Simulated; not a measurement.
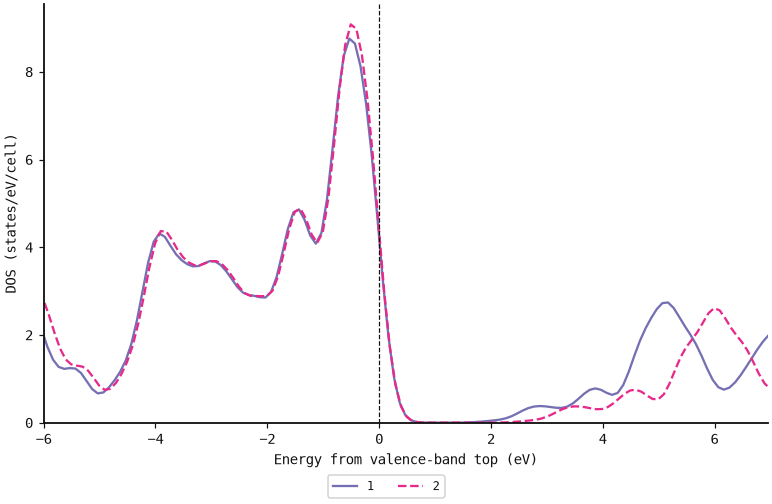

Total densities of states of SnO₂, space group P6_3/mmc (No. 194), 6 atoms in the cell (a = 3.231 Å, c = 10.791 Å (hexagonal axes)), by two methods on the same cell. The DOS curves are built from the levels of the k mesh with Gaussians 0.55 eV wide, which also blur the band edges; ripples of that width can come from the mesh. Each is counted from its own valence-band top.

Which curve is which? The methods: LDA, r2SCAN.

Answer. 1 is LDA; 2 is r2SCAN. LDA gives a gap of 1.95 eV and r2SCAN gives a gap of 2.60 eV.

Settings. LDA: built-in PAW, no spin polarisation, no spin-orbit coupling, 9×9×3 k mesh, 420 eV cutoff, Fermi-Dirac smearing of 0.05 eV. r2SCAN: built-in PAW, no spin polarisation, no spin-orbit coupling, 9×9×3 k mesh, 500 eV cutoff, Fermi-Dirac smearing of 0.05 eV.

Gaps are the smallest over all k points computed. The cell is at −8 GPa in LDA and −6 GPa in r2SCAN. The PAW data sets were made with another functional. LDA, GGA and most meta-GGA functionals understate gaps. The usual form of SnO2 is rutile.

Wall-clock times with 6 atoms in the input: LDA band structure, 13 s; r2SCAN band structure, 16 s. They ran on 2 threads of Arm Neoverse V2. The times give a sense of scale, and aren't a controlled comparison. The hosts were shared with other jobs. The program was a development build.
